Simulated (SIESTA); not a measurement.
System: Al₂O₃, space group P-3m1 (No. 164).

Structure:
```xyz
5
Lattice="3.0175 0.0000 0.0000 -1.5087 2.6132 0.0000 0.0000 0.0000 7.5746" Properties=species:S:1:pos:R:3 pbc="T T T"
Al    0.0000    0.0000    5.4693
Al    0.0000    0.0000    2.1054
O     0.0000    0.0000    3.7873
O     1.5087    0.8711    6.0638
O     0.0000    1.7421    1.5108
```

How it was computed, with SIESTA 5.4.2: DFT in numerical atomic orbitals with pseudopotentials, no spin polarisation; energies at scaled volumes of the given cell, shape and fractions fixed, counted from the fit's minimum, third-order Birch-Murnaghan fit. Level: PBE.

```csv
setting,value
k mesh,10×10×4
occupations,Fermi–Dirac
smearing width,0.05 eV
potentials,"PseudoDojo 0.4 standard, converted to PSML, two zetas on semicore shells"
program settings,"basis DZP, mesh cutoff 800 Ry"
```

Predict the energy and pressure against volume. The volume takes the values 11.23, 11.47, 11.71, 11.95, 12.18, 12.42, 12.66 Å³/atom.

A third-order Birch–Murnaghan fit gives V0 = 12.00 Å³/atom, B0 = 152 GPa and B′ = 4.4. The energy is 26.75 meV/atom at volume 11.23 Å³/atom and 15.62 meV/atom at 12.66 Å³/atom; the lowest computed point is at volume 11.95 Å³/atom (0.14 meV/atom), in a single well. The pressure falls from 11.75 GPa at volume 11.23 Å³/atom to −7.23 GPa at 12.66 Å³/atom, and changes sign near 12.01 Å³/atom.

```
volume (Å³/atom)  energy (meV/atom)  pressure (GPa)
           11.23              26.75           11.75
           11.47              12.32            7.69
           11.71               3.64            4.03
           11.95               0.14            0.74
           12.18               1.26           -2.20
           12.42               6.57           -4.85
           12.66              15.62           -7.23
```

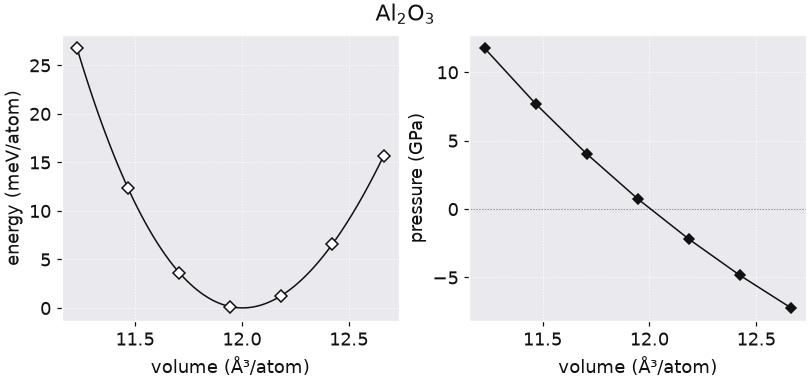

Keep in mind: mulliken charges mean little with such far-reaching orbitals; the atomic fractions, and in a volume scan the shape, are frozen while scaling, which makes layered, chain and framework solids too stiff.

Time and hardware: the PBE equation of state behind this (5 atoms in its input) took 19 min of wall time on one thread of Arm Neoverse V2. The host was shared, so the time is rough.
